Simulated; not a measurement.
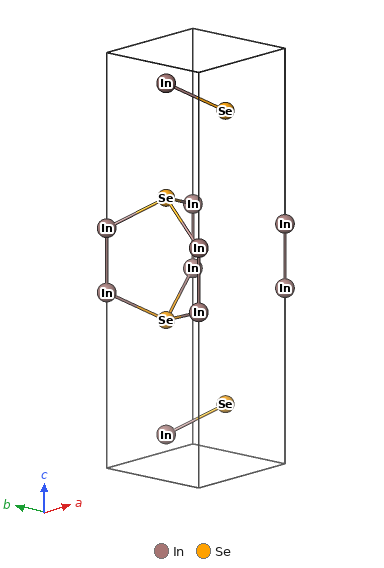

A ball-and-stick rendering, viewed from a general direction. The conventional unit cell is drawn as a box.

Cell dimensions are a = 4.05 Å, b = 4.05 Å, c = 18.05 Å, α = 90.00°, β = 90.00°, γ = 120.00°.

Pairs joined by sticks: In–In up to 3.01 Å, In–Se up to 3.34 Å (cut-off distances).

Question: What is the chemical formula?

Answer: InSe. The cell holds 4 In, 4 Se, counting shared atoms by their share.

Question: Name the space group.

Answer: P-6m2 (No. 187), with In on 2g, In on 2h, Se on 2i and Se on 2h.

Question: Describe the environment of the Se atoms.

Answer: Three In in a trigonal pyramidal arrangement at about 2.7 Å.

Question: Describe the connectivity.

Answer: The contacts within bonding distance build InSe layers parallel to (001).

Provenance: a structure listed in the Materials Project. Earlier steps of the study may have refined or changed the cell and positions. It was run through an electronic-structure code as a DFT input.

A run of the r2SCAN single point behind this (8 atoms in its input) took 11 s of wall time on 2 threads of Arm Neoverse V2, with a peak memory of 0.93 GiB. The host was shared, and the program was a development build.
